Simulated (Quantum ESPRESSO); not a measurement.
## Single-point calculation of Ge (part 3 of 3)

Ge (4 atoms in the cell); Kohn-Sham DFT of a periodic cell, PBEsol, GBRV 1.5 PBEsol, no spin polarisation (Quantum ESPRESSO 7.5); cutoff 612.26 eV, 7×7×7 k-mesh, fermi-dirac of 0.05 eV. The structure derives from a Materials Project entry. The volume is scaled by 0.94.

Geometry of the input (Å; fractional positions):
```
0.0000  2.8268  5.0112
2.5768  0.0000  5.0112
2.5768  2.8268  0.0000
Ge 0.7265  0.2735  0.7265
Ge 0.2735  0.7265  0.2735
Ge 0.2181  0.2181  0.7819
Ge 0.7819  0.7819  0.2181
```

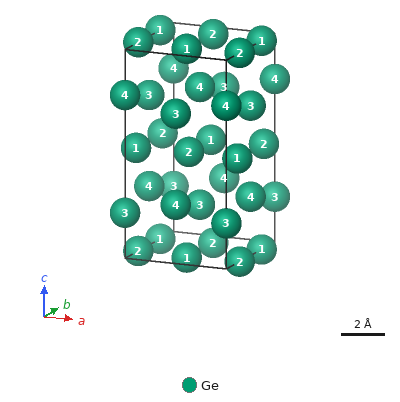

Figure 1. The structure (spheres-only view of the cell 4 times as large as that of the calculation, set on its symmetry axes, seen slightly off an axis; atoms are numbered from 1 in the order of the input). An atom can appear more than once, as a periodic image.

**Log, continued**
```
   -13.5889 -13.5618 -13.5404 -13.5132 -13.4999 -13.4757 -13.4581 -13.4561
   -13.4377 -13.4355 -13.4175 -13.4174 -13.4076 -13.4043 -13.3803 -13.3715
   -13.3641 -13.3451 -13.3366 -13.2963   1.5873   2.6523   2.8272   4.8780
     6.0277   6.0347   6.4014   9.2933  10.1887  13.8871  14.0892  15.0937
    18.2563  18.7002  20.2637  21.6689  22.0874  22.7443

          k =-0.1595 0.7269-0.2460 (  2515 PWs)   bands (ev):

   -13.5868 -13.5422 -13.5242 -13.5171 -13.4987 -13.4832 -13.4673 -13.4530
   -13.4414 -13.4310 -13.4239 -13.4157 -13.3996 -13.3942 -13.3897 -13.3721
   -13.3674 -13.3619 -13.3432 -13.2989   0.3837   2.3022   3.1930   4.9444
     6.5334   6.7511   8.9146   9.5095  10.0819  12.0966  14.8738  16.0688
    16.8009  17.9037  19.0431  20.1100  21.3908  21.8502

          k = 0.0000 0.8723-0.3280 (  2509 PWs)   bands (ev):

   -13.5963 -13.5534 -13.5322 -13.5119 -13.5048 -13.4852 -13.4661 -13.4492
   -13.4376 -13.4313 -13.4293 -13.4088 -13.3962 -13.3958 -13.3846 -13.3757
   -13.3612 -13.3543 -13.3431 -13.2914   1.4427   2.4543   3.0891   5.1763
     5.4050   6.1987   7.5668   8.3856  11.0286  11.9309  14.2266  15.2289
    17.9015  19.1982  20.4338  22.2946  22.5233  22.7503

          k =-0.0000 0.5815-0.1640 (  2508 PWs)   bands (ev):

   -13.6026 -13.5393 -13.5266 -13.5195 -13.5039 -13.4802 -13.4777 -13.4618
   -13.4545 -13.4316 -13.4250 -13.4078 -13.4057 -13.3811 -13.3810 -13.3695
   -13.3692 -13.3630 -13.3280 -13.2864  -0.7051   3.0196   3.6448   5.4794
     6.5618   7.3368   8.1030   8.6281  11.8787  13.5579  15.0474  15.6122
    16.2553  16.9658  18.7314  19.6356  19.7149  21.0562

          k = 0.0000 0.5815 0.0000 (  2511 PWs)   bands (ev):

   -13.6017 -13.5348 -13.5312 -13.5186 -13.5017 -13.4803 -13.4801 -13.4537
   -13.4516 -13.4355 -13.4245 -13.4200 -13.4065 -13.3792 -13.3785 -13.3700
   -13.3690 -13.3653 -13.3197 -13.2925  -0.8220   3.4507   4.3849   4.5889
     6.9512   7.0072   7.4979   8.1805  12.6925  14.2498  14.8496  15.3035
    16.5966  17.3515  17.8510  18.9292  20.0136  21.7541

          k = 0.1595 0.7269-0.0820 (  2506 PWs)   bands (ev):

   -13.5816 -13.5329 -13.5251 -13.5210 -13.4949 -13.4780 -13.4557 -13.4508
   -13.4445 -13.4361 -13.4287 -13.4200 -13.4104 -13.3893 -13.3868 -13.3732
   -13.3708 -13.3673 -13.3324 -13.3120   0.1557   2.7920   3.5476   4.2614
     6.8946   7.2152   8.0116   8.4223  10.8200  13.2163  14.2379  16.1270
    16.9611  17.9210  18.4738  19.9702  20.8071  22.5829

          k =-0.7974-0.1454 0.4100 (  2509 PWs)   bands (ev):

   -13.5514 -13.5399 -13.5283 -13.5101 -13.4943 -13.4752 -13.4632 -13.4490
   -13.4432 -13.4279 -13.4259 -13.4176 -13.4045 -13.3993 -13.3971 -13.3824
   -13.3641 -13.3595 -13.3496 -13.3288   1.1963   1.6086   2.8541   3.8033
     6.7925   8.3776   8.9128   9.8305  10.5086  12.0093  12.9974  16.4038
    17.5973  18.0428  19.0724  19.2606  20.6011  23.1637

          k =-0.6380-0.0000 0.3280 (  2510 PWs)   bands (ev):

   -13.5558 -13.5331 -13.5256 -13.5040 -13.4967 -13.4835 -13.4710 -13.4578
   -13.4424 -13.4389 -13.4314 -13.4117 -13.4060 -13.3932 -13.3890 -13.3780
   -13.3608 -13.3511 -13.3444 -13.3391  -0.0805   2.3713   3.2932   3.4388
     7.4101   7.8233   9.6096  10.1441  12.7613  12.8102  13.1439  16.1722
    16.5242  17.4688  17.7439  19.9047  20.6094  21.0459

          k = 0.3190 0.5815 0.0000 (  2508 PWs)   bands (ev):

   -13.5600 -13.5343 -13.5246 -13.5210 -13.4906 -13.4791 -13.4647 -13.4552
   -13.4495 -13.4343 -13.4221 -13.4151 -13.4115 -13.3932 -13.3850 -13.3845
   -13.3726 -13.3683 -13.3261 -13.3229  -0.3755   2.4219   2.8951   4.3338
     7.1123   8.5859   9.5827  10.0466  13.0209  13.4505  13.5171  15.1997
    15.5153  15.7149  16.7316  19.3936  21.0740  21.6155

          k =-0.6380-0.2908 0.4921 (  2505 PWs)   bands (ev):

   -13.5354 -13.5308 -13.5119 -13.5075 -13.4994 -13.4724 -13.4653 -13.4535
   -13.4498 -13.4386 -13.4204 -13.4186 -13.4117 -13.4034 -13.3997 -13.3783
   -13.3678 -13.3599 -13.3524 -13.3375   0.7996   1.0896   1.7789   4.8943
     7.7125   8.8996  11.0113  11.2543  11.6531  12.8277  14.1587  14.2990
    15.0049  15.4297  16.4140  17.7532  21.9032  22.7469

          k =-0.4785-0.1454 0.4100 (  2507 PWs)   bands (ev):

   -13.5658 -13.5315 -13.5215 -13.5062 -13.4923 -13.4826 -13.4720 -13.4575
   -13.4516 -13.4462 -13.4308 -13.4228 -13.4040 -13.3969 -13.3872 -13.3683
   -13.3667 -13.3526 -13.3369 -13.3235  -0.5034   1.2038   2.9021   5.0564
     8.0042   9.9722  10.0852  11.4218  12.7556  13.2722  14.2240  14.6538
    14.8056  15.6528  16.1700  17.7792  19.4175  21.0110

          k =-0.3190-0.0000 0.3280 (  2506 PWs)   bands (ev):

   -13.5995 -13.5567 -13.5177 -13.5101 -13.5086 -13.4900 -13.4844 -13.4782
   -13.4631 -13.4460 -13.4358 -13.4084 -13.3853 -13.3812 -13.3786 -13.3655
   -13.3589 -13.3476 -13.3165 -13.2877  -1.4114   1.0974   5.0446   5.0527
     8.5136   8.9173   9.3192  11.9376  12.3161  14.0819  14.3891  15.3287
    16.0571  16.5650  16.6327  17.6635  18.2168  18.9047

          k =-0.0000 0.0000 0.3280 (  2516 PWs)   bands (ev):

   -13.6335 -13.5702 -13.5263 -13.5160 -13.5086 -13.5075 -13.5059 -13.4750
   -13.4652 -13.4515 -13.4335 -13.4097 -13.3875 -13.3689 -13.3639 -13.3585
   -13.3474 -13.3411 -13.3021 -13.2511  -1.8600   0.6578   6.3906   6.9564
     8.5602   8.9216   9.2626  10.5117  10.7438  14.9287  15.1777  15.1981
    15.6187  15.8540  16.5452  18.4920  18.5053  19.7360

          k =-0.4785-0.4361 0.5741 (  2510 PWs)   bands (ev):

   -13.5334 -13.5315 -13.5266 -13.5195 -13.4869 -13.4751 -13.4687 -13.4556
   -13.4451 -13.4338 -13.4303 -13.4264 -13.4091 -13.4037 -13.3930 -13.3725
   -13.3712 -13.3483 -13.3468 -13.3385   0.7056   0.9958   1.2142   5.6016
     8.3053   9.7025  10.9322  11.5018  11.6215  13.9902  14.1468  14.5735
    14.7614  14.7900  15.6944  16.4244  19.6483  21.1230

          k =-0.3190-0.2908 0.4921 (  2507 PWs)   bands (ev):

   -13.5803 -13.5410 -13.5267 -13.5244 -13.4875 -13.4807 -13.4741 -13.4612
   -13.4494 -13.4421 -13.4311 -13.4178 -13.4053 -13.3891 -13.3821 -13.3779
   -13.3670 -13.3580 -13.3233 -13.2996  -0.4836   0.4701   2.7781   6.6531
     9.1498   9.7382  10.3279  10.9537  12.7114  13.3952  13.5487  14.1394
    15.1236  15.7369  16.3658  16.7950  18.2025  19.1687

          k =-0.1595-0.1454 0.4100 (  2507 PWs)   bands (ev):

   -13.6184 -13.5608 -13.5220 -13.5179 -13.5116 -13.4958 -13.4898 -13.4687
   -13.4618 -13.4500 -13.4231 -13.4171 -13.3928 -13.3774 -13.3686 -13.3671
   -13.3550 -13.3502 -13.3084 -13.2652  -1.3959   0.3257   4.8857   7.1019
     8.9223   9.4257   9.6390  10.9739  12.1879  13.1389  14.1388  15.3139
    15.6215  15.8962  17.0838  17.4296  17.6924  19.2519

          k =-0.1595-0.4361 0.5741 (  2499 PWs)   bands (ev):

   -13.5978 -13.5464 -13.5290 -13.5272 -13.4945 -13.4902 -13.4810 -13.4617
   -13.4484 -13.4230 -13.4229 -13.4193 -13.3951 -13.3938 -13.3845 -13.3673
   -13.3633 -13.3614 -13.3302 -13.2801  -0.1424   0.3323   2.9650   7.3306
     7.7886   9.8088  10.4918  10.8355  11.2353  11.4416  13.2838  14.0978
    15.7587  16.3372  17.6520  17.8465  19.4960  20.1212

          k =-0.0000-0.2908 0.4921 (  2513 PWs)   bands (ev):

   -13.6179 -13.5542 -13.5294 -13.5244 -13.5104 -13.4949 -13.4817 -13.4772
   -13.4421 -13.4326 -13.4309 -13.4069 -13.4063 -13.3829 -13.3775 -13.3630
   -13.3614 -13.3490 -13.3144 -13.2634  -0.9292   0.0269   4.4358   7.2882
     8.7976  10.0162  10.1647  10.5668  11.4972  12.5728  13.9548  14.8367
    14.9589  15.5951  16.5548  16.9967  18.5832  20.3419

          k =-0.1595 1.0177-0.2460 (  2518 PWs)   bands (ev):

   -13.5806 -13.5473 -13.5362 -13.5071 -13.5004 -13.4855 -13.4577 -13.4476
   -13.4354 -13.4348 -13.4225 -13.4140 -13.4081 -13.3980 -13.3903 -13.3677
   -13.3658 -13.3556 -13.3448 -13.3091   1.8910   2.4063   2.5589   4.2979
     6.3635   6.7181   6.9670   8.7463  11.4345  11.9699  12.4698  16.5849
    18.5345  19.0660  21.0879  21.4759  21.7269  22.7108

          k =-0.0000 0.8723-0.1640 (  2519 PWs)   bands (ev):

   -13.5892 -13.5372 -13.5302 -13.5103 -13.5033 -13.4875 -13.4596 -13.4456
   -13.4413 -13.4345 -13.4339 -13.4044 -13.4035 -13.3919 -13.3877 -13.3671
   -13.3650 -13.3627 -13.3476 -13.3066   1.1257   2.8249   3.3143   4.5316
     5.8532   6.5089   7.4694   8.5843   9.8702  12.3119  13.4792  16.9421
    17.9337  18.7233  20.3141  21.1794  22.3930  23.2816

          k = 0.0000 0.8723 0.0000 (  2506 PWs)   bands (ev):

   -13.5857 -13.5300 -13.5218 -13.5203 -13.4984 -13.4873 -13.4583 -13.4471
   -13.4414 -13.4379 -13.4319 -13.4090 -13.4014 -13.3932 -13.3866 -13.3672
   -13.3668 -13.3650 -13.3402 -13.3198   1.0169   3.0270   3.6968   3.7909
     6.3197   6.8283   7.1807   8.7383   9.4490  11.3790  15.0895  16.2878
    18.4348  19.3622  19.5482  19.6941  22.3124  24.2392

          k =-0.9569-0.0000 0.4921 (  2508 PWs)   bands (ev):

   -13.5732 -13.5360 -13.5249 -13.5071 -13.5013 -13.4922 -13.4620 -13.4378
   -13.4362 -13.4330 -13.4260 -13.4140 -13.4060 -13.3991 -13.3925 -13.3717
   -13.3614 -13.3561 -13.3507 -13.3277   2.1506   2.2468   2.6573   3.4090
     6.8622   7.4994   8.0347   8.1582  10.2818  10.5859  13.8979  16.3531
    18.5056  19.7653  20.5466  20.7463  21.3813  22.9134

          k =-0.7974-0.1454 0.5741 (  2515 PWs)   bands (ev):

   -13.5440 -13.5370 -13.5212 -13.5149 -13.4922 -13.4764 -13.4652 -13.4419
   -13.4415 -13.4305 -13.4242 -13.4191 -13.4065 -13.4039 -13.3954 -13.3862
   -13.3634 -13.3611 -13.3501 -13.3369   1.4061   1.7775   2.1953   3.7656
     7.5226   8.7418   8.9343   9.6587   9.9098  11.8528  13.9055  14.6055
    17.9994  18.1880  18.4703  19.4821  21.7657  22.3155

          k =-0.6380 0.0000 0.4921 (  2509 PWs)   bands (ev):

   -13.5524 -13.5168 -13.5101 -13.5031 -13.4985 -13.4881 -13.4647 -13.4532
   -13.4448 -13.4357 -13.4253 -13.4208 -13.4146 -13.3970 -13.3950 -13.3822
   -13.3612 -13.3581 -13.3483 -13.3438   0.4631   1.4137   3.1350   3.2479
     8.4296   9.0008  10.3327  10.9287  11.1109  12.1182  12.5147  14.4788
    16.4464  16.8139  18.3254  19.1120  21.4385  22.4211

          k =-0.4785-0.1454 0.5741 (  2517 PWs)   bands (ev):

   -13.5648 -13.5266 -13.5152 -13.5072 -13.4853 -13.4816 -13.4641 -13.4572
   -13.4504 -13.4475 -13.4393 -13.4240 -13.4044 -13.4025 -13.3893 -13.3714
   -13.3695 -13.3551 -13.3384 -13.3233  -0.0049   0.4863   2.7971   5.0591
     8.7522  10.1757  10.8337  11.7851  12.3275  13.1530  13.4965  13.9873
    14.2213  15.2919  16.6550  17.0491  20.0042  21.4240

          k =-0.3190-0.0000 0.4921 (  2515 PWs)   bands (ev):

   -13.5975 -13.5488 -13.5166 -13.5028 -13.5008 -13.4897 -13.4797 -13.4640
   -13.4580 -13.4567 -13.4401 -13.4102 -13.3939 -13.3819 -13.3780 -13.3743
   -13.3637 -13.3575 -13.3185 -13.2879  -0.8585   0.1027   4.8893   4.9117
     9.8045  10.3231  10.4802  11.9915  12.2475  12.7877  12.8434  13.6364
    15.8665  16.4067  17.1370  17.9218  18.3842  18.7087

          k =-0.0000 0.0000 0.4921 (  2512 PWs)   bands (ev):

   -13.6305 -13.5645 -13.5249 -13.5232 -13.5001 -13.4999 -13.4958 -13.4795
   -13.4594 -13.4379 -13.4373 -13.4058 -13.4041 -13.3737 -13.3667 -13.3609
   -13.3600 -13.3424 -13.3044 -13.2521  -1.3053  -0.3424   6.4801   6.7476
     8.8622   9.1771  10.2855  11.6378  12.0718  12.9239  13.7611  14.3185
    15.8657  16.4759  16.7864  17.6449  17.6807  19.0007

          k =-0.1595-0.1454 0.5741 (  2514 PWs)   bands (ev):

   -13.6168 -13.5566 -13.5266 -13.5140 -13.5116 -13.4870 -13.4834 -13.4808
   -13.4528 -13.4428 -13.4240 -13.4171 -13.4025 -13.3796 -13.3731 -13.3674
   -13.3598 -13.3512 -13.3095 -13.2656  -0.8912  -0.4029   4.7918   7.1303
     8.9403  10.0803  11.0164  11.2904  11.9852  12.3748  13.2184  14.6415
    15.8030  16.2746  16.4438  17.2571  18.0263  19.1496

     the Fermi energy is    11.1295 ev

!    total energy              =    -852.71301112 Ry
     estimated scf accuracy    <          9.5E-11 Ry
     smearing contrib. (-TS)   =      -0.00084739 Ry
     internal energy E=F+TS    =    -852.71216373 Ry

     The total energy is F=E-TS. E is the sum of the following terms:
     one-electron contribution =    -459.28675676 Ry
     hartree contribution      =     287.04542968 Ry
     xc contribution           =    -230.57904493 Ry
     ewald contribution        =    -449.89179172 Ry

     convergence has been achieved in   8 iterations

     Forces acting on atoms (cartesian axes, Ry/au):

     atom    1 type  1   force =     0.00000000   -0.00102871   -0.00000000
     atom    2 type  1   force =     0.00000000    0.00102871   -0.00000000
     atom    3 type  1   force =    -0.00000000   -0.00000000    0.00367640
     atom    4 type  1   force =     0.00000000    0.00000000   -0.00367640

     Total force =     0.005399     Total SCF correction =     0.000032

     Computing stress (Cartesian axis) and pressure

          total   stress  (Ry/bohr**3)                   (kbar)     P=        6.40
   0.00001975   0.00000000  -0.00000000            2.91        0.00       -0.00
   0.00000000   0.00008758   0.00000000            0.00       12.88        0.00
   0.00000000   0.00000000   0.00002319            0.00        0.00        3.41

=------------------------------------------------------------------------------=
   JOB DONE.
=------------------------------------------------------------------------------=
```

**Summary**

```json
{"quantity": "outcome", "value": "converged"}
{"quantity": "space group (tolerance 0.01 Å)", "value": "Fmmm (69)"}
{"quantity": "electrons treated", "value": "56"}
{"quantity": "free energy", "value": "−11601.7516 eV"}
{"quantity": "Fermi energy", "value": "11.129 eV"}
{"quantity": "gap on the k-point mesh", "value": "none (metallic)"}
{"quantity": "pressure", "value": "0.64 GPa"}
{"quantity": "largest force (length of the vector)", "value": "0.095 eV/Å"}
{"quantity": "hardware", "value": "2 threads of Arm Neoverse V1, 24 GiB of memory available, shared host"}
{"quantity": "wall time", "value": "59 s (CPU time 2 min)"}
{"quantity": "peak memory", "value": "0.42 GiB"}
```
